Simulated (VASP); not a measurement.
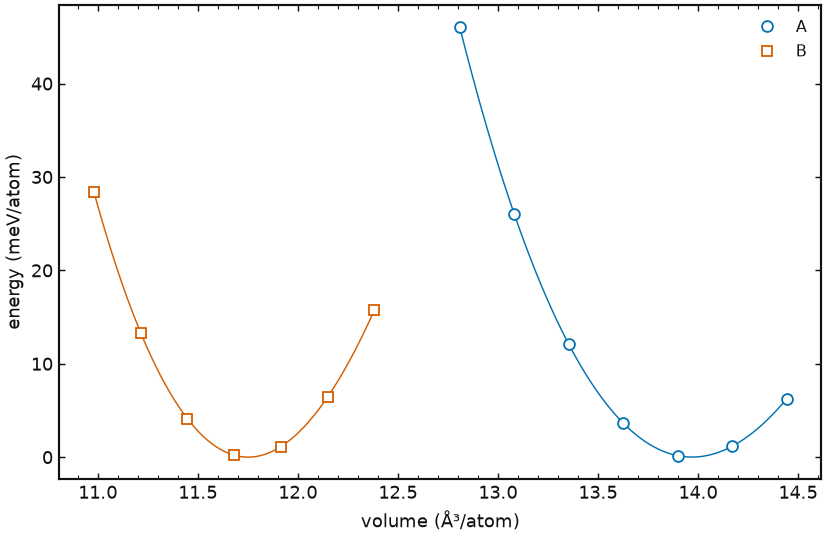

The figure compares two calculations of the energy against volume, each curve from its own zero. The first is for BP, space group F-43m (No. 216).

The cell holds 2 atoms.

Computed with VASP 6.6.1: plane-wave DFT, no spin polarisation; energies at scaled volumes of the given cell, shape and fractions fixed, counted from the fit's minimum, third-order Birch-Murnaghan fit. Level: PBE.

```csv
setting,value
k mesh,10×10×10
occupations,Fermi–Dirac
smearing width,0.05 eV
potentials,"VASP PAW PBE potentials, recommended"
wave cutoff,520 eV
```

In the second, P is replaced by As on all its sites, which gives BAs in the same structure.

**Which of A and B is the second calculation, and what did the change do?**

A. The equilibrium volume rises from 11.75 to 13.97 Å³/atom (+19 %) and the bulk modulus falls from 162 to 132 GPa (−19 %).

V0 and the bulk modulus come from third-order Birch–Murnaghan fits.

Wall times with 2 atoms in the input: PBE single point (2 runs), 9 to 10 s each; PBE equation of state (14 runs), 7 to 79 s each. They ran on one MPI rank of Intel Xeon 6975P-C (Granite Rapids) or Intel Xeon Platinum 8488C (Sapphire Rapids). This isn't a like-for-like benchmark. The hosts were shared, so the times are rough.
